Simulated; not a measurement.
## Single-point calculation of CuSn₃₁O₃₂ (part 3 of 3)

Continued. System: CuSn₃₁O₃₂ (defect cell, 64 atoms in the cell). Method: DFT PBE, scalar-relativistic, plane waves, PAW, spin-polarised; cutoff 420 eV, 1×1×1 k-mesh, Gaussian smearing of 0.05 eV, collinear spins. The structure derives from a Materials Project entry.

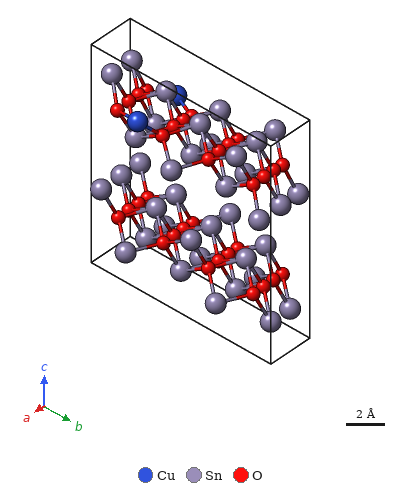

*The structure (ball-and-stick view of the cell of the calculation, seen slightly off an axis). An atom can appear more than once, as a periodic image.*

### What the program printed, continued
```
  k-point 0 ↓: bands = ["-104.2355", "-61.6664", "-61.6648", "-61.5285", "-13.2503", "-13.2190", "-13.2073", "-13.2036", "-13.2024", "-13.1944", ... 178 levels left out ..., "-9.2301", "-8.8219", "-8.8040", "-0.1268", "-0.0896", "-0.0513", "-0.0164", "0.0487", "0.2932", "0.3087", "0.4140", "0.4142", "0.4204", "0.4880", "0.5497", "0.7260", "1.1549", "1.2580", "1.3163", "1.3214", "1.3223", "1.3236", "1.3385", "1.3404", "1.5149", "1.5625", "1.6017", "1.6903", "1.6974",
      "1.7062", "1.8474", "1.9078", "2.2287", "2.2784", "2.3217", "2.5075", "2.5708", "2.5838", "2.6513", "2.6852", "2.7065", "2.7547", "2.7634", "2.8190", "2.9508", "3.2368", "3.2928", "3.4607", "3.4613", "3.6699", "3.6726", "3.6726", "3.6742", "3.6981", "3.7156", "3.7159", "3.7363", "3.7403", "3.8345", "3.9371", "4.0282", "4.0341", "4.0471", "4.0501", "4.0531", "4.0549", "4.0776", "4.1757", "4.1777",
      "4.2005", "4.2087", "4.2361", "4.2427", "4.2558", "4.2631", "4.3234", "4.3395", "4.3480", "4.3797", "4.4782", "4.5593", "4.5836", "4.8749", "4.9491", "5.1345", "5.1399", "5.3284", "5.4470", "5.4924", "5.5540", "5.5655", "5.5942", "5.6156", "5.6165", "5.6210", "5.6667", "5.8226", "5.8644", "5.9093", "5.9739", "6.0013", "6.0022", "6.0029", "6.0035", "6.0265", "6.1698", "6.2323", "6.2649", "6.2656",
      "6.2683", "6.2734", "6.2895", "6.3256", "6.5654", "6.5778", "6.5981", "6.5982", "6.6174", "6.6212", "6.6579", "6.6684", "6.6944", "6.7061", "6.7267", "6.7660", "6.8348", "6.8522", "7.3154", "7.5128", "7.5448", "7.5573", "7.8170", "7.8909", "8.4263", "8.5653", "9.1410", "9.1622", "10.2446", "10.3056", "10.3687", "10.4263", "10.5500", "10.8295", "10.8375", "10.8777", "10.9120", "11.0216", "11.0302", "11.0704",
      "11.0837", "11.1002", "11.1438", "11.1811", "11.2415", "11.2504", "11.2580", "11.2864", "11.2882", "11.3453", "11.3498", "11.3612", "11.4822", "11.5390", "11.6624", "11.6952", "11.8750", "11.9829", "12.0019", "12.0840", "12.1087", "12.1320", "12.1352", "12.1570", "12.3065", "12.3836", "12.4130", "12.5356", "12.7209", "12.7654", "12.8810", "12.9250", "13.1059", "13.1736", "13.3584", "13.5160", "13.5177", "13.7968", "13.8326", "13.8449",
      "13.9164", "14.0075", "14.0371", "14.0622", "14.0720", "14.1379", "14.1855", "14.2012", "14.2365", "14.2418", "14.2490"]
--- Löwdin populations: 64 sites ---
  site symbol       q [e]    m [muB]
     0     Cu     17.9530     0.4817
     1     Sn     13.1758    -0.0017
     2     Sn     13.1686     0.0030
     3     Sn     13.1687     0.0030
     4     Sn     13.1793     0.0000
     5     Sn     13.1790    -0.0017
     6     Sn     13.1687     0.0030
     7     Sn     13.1687     0.0030
     8     Sn     13.1756    -0.0003
     9     Sn     13.1758    -0.0003
    10     Sn     13.1705    -0.0003
    11     Sn     13.1701    -0.0004
    12     Sn     13.1700    -0.0002
    13     Sn     13.1700    -0.0002
    14     Sn     13.1701    -0.0004
    15     Sn     13.1705    -0.0003
    16     Sn     13.1707    -0.0001
    17     Sn     13.1795    -0.0007
    18     Sn     13.1749     0.0012
    19     Sn     13.1749     0.0012
    20     Sn     13.1820    -0.0002
    21     Sn     13.1794    -0.0007
    22     Sn     13.1749     0.0012
    23     Sn     13.1750     0.0012
    24     Sn     13.1843    -0.0037
    25     Sn     13.1842    -0.0036
    26     Sn     13.1826    -0.0035
    27     Sn     13.1731    -0.0003
    28     Sn     13.1720    -0.0003
    29     Sn     13.1720    -0.0003
    30     Sn     13.1731    -0.0003
    31     Sn     13.1826    -0.0035
    32      O      6.7589     0.0001
    33      O      6.7609     0.0003
    34      O      6.7591     0.0004
    35      O      6.7588     0.0005
    36      O      6.7588     0.0005
    37      O      6.7591     0.0004
    38      O      6.7609     0.0003
    39      O      6.7589     0.0001
    40      O      6.8024     0.1036
    41      O      6.7566     0.0091
    42      O      6.7608    -0.0001
    43      O      6.7569     0.0090
    44      O      6.7608    -0.0001
    45      O      6.7570     0.0090
    46      O      6.8024     0.1038
    47      O      6.7566     0.0091
    48      O      6.8024     0.1037
    49      O      6.7566     0.0091
    50      O      6.7570     0.0090
    51      O      6.7608    -0.0001
    52      O      6.7608    -0.0001
    53      O      6.7569     0.0090
    54      O      6.7566     0.0091
    55      O      6.8024     0.1036
    56      O      6.7589     0.0001
    57      O      6.7609     0.0003
    58      O      6.7588     0.0006
    59      O      6.7591     0.0004
    60      O      6.7588     0.0005
    61      O      6.7591     0.0004
    62      O      6.7589     0.0001
    63      O      6.7609     0.0003
  spilling = 0.003368 (of n_electrons = 645.000000)
--- Bader charges: 64 sites ---
  site symbol  charge [e]  shift [e]    m [muB]
     0     Cu      1.0044     0.0059     0.5344
     1     Sn      1.2684     0.0020    -0.0010
     2     Sn      1.2741     0.0017     0.0034
     3     Sn      1.2740     0.0017     0.0034
     4     Sn      1.2693     0.0017     0.0001
     5     Sn      1.2669     0.0019    -0.0009
     6     Sn      1.2740     0.0017     0.0034
     7     Sn      1.2741     0.0017     0.0035
     8     Sn      1.2722     0.0019    -0.0004
     9     Sn      1.2721     0.0019    -0.0004
    10     Sn      1.2734     0.0019     0.0000
    11     Sn      1.2734     0.0020    -0.0004
    12     Sn      1.2731     0.0020     0.0000
    13     Sn      1.2731     0.0020     0.0000
    14     Sn      1.2734     0.0020    -0.0004
    15     Sn      1.2734     0.0019     0.0000
    16     Sn      1.2759     0.0022    -0.0006
    17     Sn      1.2678     0.0020    -0.0007
    18     Sn      1.2700     0.0019     0.0011
    19     Sn      1.2701     0.0019     0.0011
    20     Sn      1.2655     0.0017    -0.0001
    21     Sn      1.2664     0.0018    -0.0007
    22     Sn      1.2700     0.0019     0.0011
    23     Sn      1.2700     0.0019     0.0011
    24     Sn      1.2627     0.0018    -0.0021
    25     Sn      1.2627     0.0018    -0.0021
    26     Sn      1.2642     0.0019    -0.0020
    27     Sn      1.2702     0.0021    -0.0002
    28     Sn      1.2706     0.0021    -0.0002
    29     Sn      1.2706     0.0021    -0.0002
    30     Sn      1.2702     0.0021    -0.0002
    31     Sn      1.2642     0.0019    -0.0020
    32      O     -1.2702     0.0020     0.0001
    33      O     -1.2703     0.0019     0.0003
    34      O     -1.2695     0.0019     0.0004
    35      O     -1.2695     0.0019     0.0005
    36      O     -1.2695     0.0019     0.0005
    37      O     -1.2695     0.0019     0.0004
    38      O     -1.2702     0.0019     0.0003
    39      O     -1.2701     0.0020     0.0001
    40      O     -1.2144     0.0028     0.0898
    41      O     -1.2660     0.0020     0.0087
    42      O     -1.2691     0.0018     0.0000
    43      O     -1.2663     0.0019     0.0087
    44      O     -1.2690     0.0018     0.0000
    45      O     -1.2663     0.0020     0.0086
    46      O     -1.2143     0.0028     0.0899
    47      O     -1.2661     0.0020     0.0087
    48      O     -1.2144     0.0028     0.0899
    49      O     -1.2660     0.0020     0.0087
    50      O     -1.2663     0.0020     0.0086
    51      O     -1.2690     0.0018    -0.0001
    52      O     -1.2691     0.0018    -0.0001
    53      O     -1.2663     0.0020     0.0087
    54      O     -1.2660     0.0020     0.0088
    55      O     -1.2144     0.0028     0.0898
    56      O     -1.2702     0.0020     0.0001
    57      O     -1.2702     0.0019     0.0003
    58      O     -1.2695     0.0019     0.0005
    59      O     -1.2695     0.0019     0.0003
    60      O     -1.2695     0.0019     0.0005
    61      O     -1.2695     0.0019     0.0003
    62      O     -1.2701     0.0020     0.0001
    63      O     -1.2703     0.0019     0.0003
  estimated error of the sums over rays = 4.3e-4 e
```

### Summary

| quantity | value |
| --- | --- |
| outcome | converged |
| electrons treated | 645 |
| free energy | −211532.8598 eV |
| Fermi energy | 8.500 eV |
| gap on the k-point mesh | 0.14 eV |
| net moment of the cell | 0.97 μB |
| integrated absolute moment | 1.11 μB |
| largest force (length of the vector) | 0.020 eV/Å |
| hardware | 8 threads of Arm Neoverse N1, 98 GiB of memory available, shared host |
| wall time | 2.6 min (CPU time 20 min) |
| peak memory | 2.8 GiB |

Warnings of the run: no lower state was ruled out. The mesh needn't hold the band edges, so the true gap of this method can differ. Semilocal DFT without U tends to delocalise the d electrons of such compounds and to underestimate the gap. The k-point mesh may be coarse for a cell of this size, so the results may not be converged.
